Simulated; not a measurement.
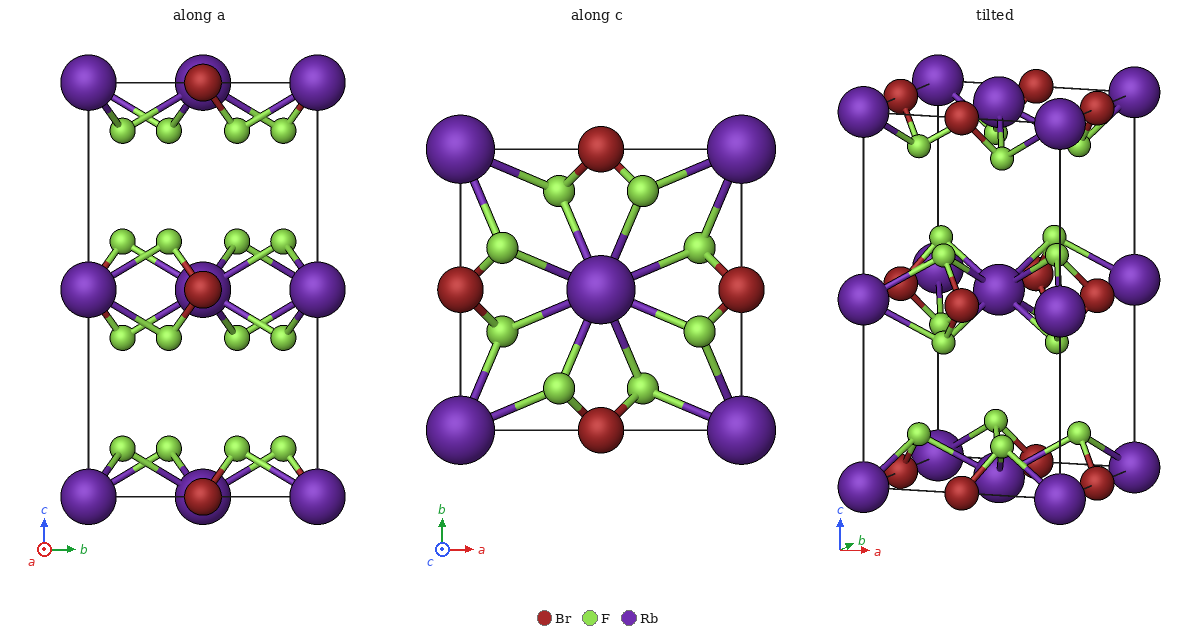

Ball-and-stick drawing of the structure, looking along the a axis, along the c axis and slightly off an axis. The edges of the conventional unit cell are marked.

Lattice: a = 6.43 Å, b = 6.43 Å, c = 11.64 Å, α = 90.00°, β = 90.00°, γ = 90.00°.

**What is the formula unit?**

RbBrF4. The cell holds 4 Rb, 4 Br, 16 F, counting shared atoms by their share.

**State the lattice type.**

Body-centred tetragonal.

The geometry is that of a structure as deposited in the Crystallography Open Database, scaled to 104.0 % of the listed volume, without relaxation. The program was used for an electronic-structure calculation on it.

Run time: the run behind this (12 atoms in its input) took 94 s on one thread (processor not recorded). The program was a development build.
